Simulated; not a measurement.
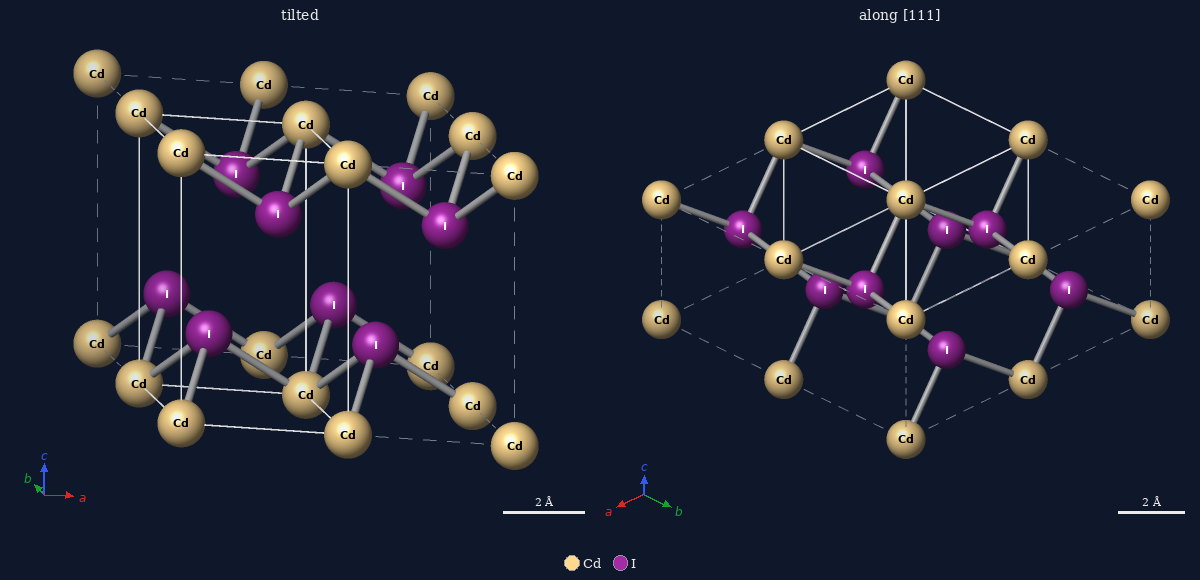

Drawn in the ball-and-stick manner and seen slightly off an axis and along [111]. 2×2×1 cells are drawn; the solid outline is the conventional unit cell. Cell: a = 4.292 Å, b = 4.292 Å, c = 6.884 Å, α = 90.00°, β = 90.00°, γ = 120.00°.

Explain the picture.

Formula: CdI$_{2}$. Space group P-3m1 (No. 164), lattice primitive hexagonal. Type of structure: cadmium iodide (CdI₂, 1T) type. Cell content 1 Cd, 2 I; Z = 1. The Cd atoms are each bonded to six I in an octahedral arrangement at about 3.0 Å. Each I atom has three Cd in a trigonal pyramidal arrangement at about 3.0 Å around it. The contacts within bonding distance build CdI2 layers parallel to (001).

Its origin is a structure based on an entry of the Crystallography Open Database. The cell was then strained or its atoms displaced on purpose. It went into a calculation with the program.

Run time: the HSE06 single point behind this (3 atoms in its input) needed 2 min of wall time on 4 threads of Intel Xeon Platinum 8259CL (Skylake/Cascade Lake), with a peak memory of 3.2 GiB. The host was shared, so the time is rough. The program was a development build.
